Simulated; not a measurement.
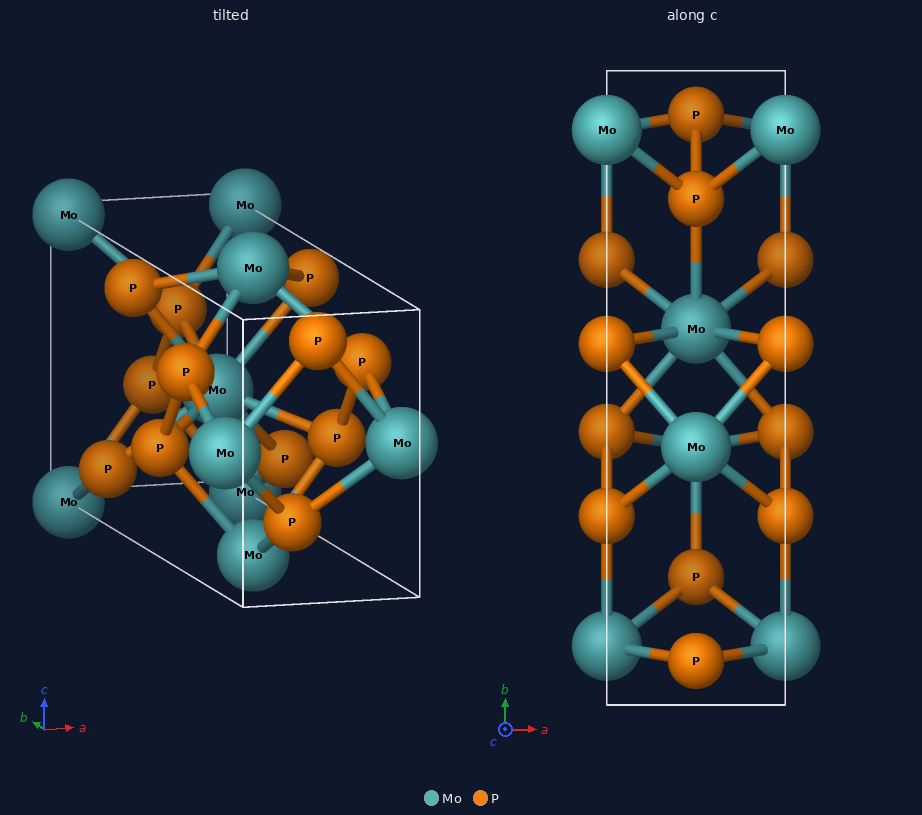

Drawn in the ball-and-stick manner and seen slightly off an axis and along the c axis. Atoms at the boundary of the conventional unit cell (the box) are drawn once for each face, edge or corner they touch. Cell: a = 3.16 Å, b = 11.22 Å, c = 5.01 Å, α = 90.00°, β = 90.00°, γ = 90.00°.

It goes back to a structure listed in the Materials Project. Earlier steps of the study may have refined or changed the cell and positions. It went into a calculation with the program.

Q: Give a description of the structure.

A: The solid is MoP$_{2}$. The atoms follow space group Cmc2_1 (No. 36); the Bravais lattice is base-centred orthorhombic. In the cell are 4 Mo, 8 P, which makes 4 formula units. Around each Mo lie seven P at about 2.5 Å. P takes two kinds of site: 4a with four Mo and one P (about 2.5 Å to Mo, 2.2 Å to P); 4a with three Mo and one P (about 2.5 Å to Mo, 2.2 Å to P). Not all metal-metal contacts are counted. The bonds build a three-dimensional framework.

Theory: DFT PBE, scalar-relativistic, plane waves, PAW. Numerical settings: plane waves up to 420 eV, k-points about 0.17 Å⁻¹ apart, Gaussian smearing of 0.1 eV, no spin polarisation.

Q: Metal or not?

A: A metal: bands cross the Fermi level.

Q: What charge does Bader's analysis assign to each element?

A: Mo +0.82 e; P -0.47 to -0.35 e.

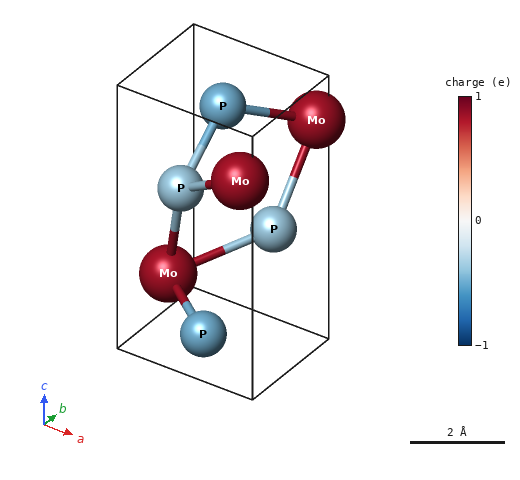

The atoms coloured by those charges. The run's cell of 6 atoms is drawn in a reduced setting, so axes and origin can differ from the first picture.

Q: Are forces and stress small enough to call this relaxed?

A: Yes. All forces vanish to within 0.01 eV/Å. The pressure is 0.0 GPa, close to zero.

A run of the PBE single point behind this (6 atoms in its input) took 2.4 min (wall time) on 2 threads of Arm Neoverse V2, with a peak memory of 1.4 GiB. Command: `dft run input.yaml --threads 2 --pin off --max-ram 5120MiB --backend cpu --events-out ev --progress --plain --runs-dir out`. The host was shared with other jobs. The program was a development build.
